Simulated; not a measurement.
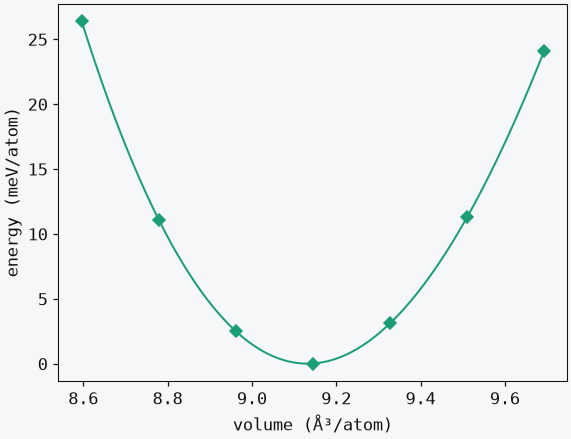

The picture above shows the energy against volume.

Computed with an electronic-structure code: all-electron LAPW DFT, no spin polarisation; energies at scaled volumes of the given cell, shape and fractions fixed, counted from the fit's minimum, third-order Birch-Murnaghan fit. Level: r2SCAN.

For which of these solids was it computed?
A. Sb, Im-3m (No. 229)
B. BN, R3m (No. 160)
C. Rh, Fm-3m (No. 225)

B, BN: energy from 0.01 meV/atom to 26.41 meV/atom, V0 9.132 Å³/atom, B0 245 GPa. The others give: Rh, energy from 0.12 meV/atom to 54.66 meV/atom, V0 13.71 Å³/atom, B0 282 GPa; Sb, energy from 0.01 meV/atom to 55.41 meV/atom, V0 27.22 Å³/atom, B0 61.4 GPa.

For BN, limits of the calculation: shape and atomic fractions are frozen while scaling, which makes layered, chain and framework solids too stiff.

Time and hardware: 3 timed runs behind this (r2SCAN equation of state) needed 12 s to 4.9 min of wall time each, on one thread of various AMD EPYC and Arm Neoverse processors. The hosts were shared, and the program was a development build.
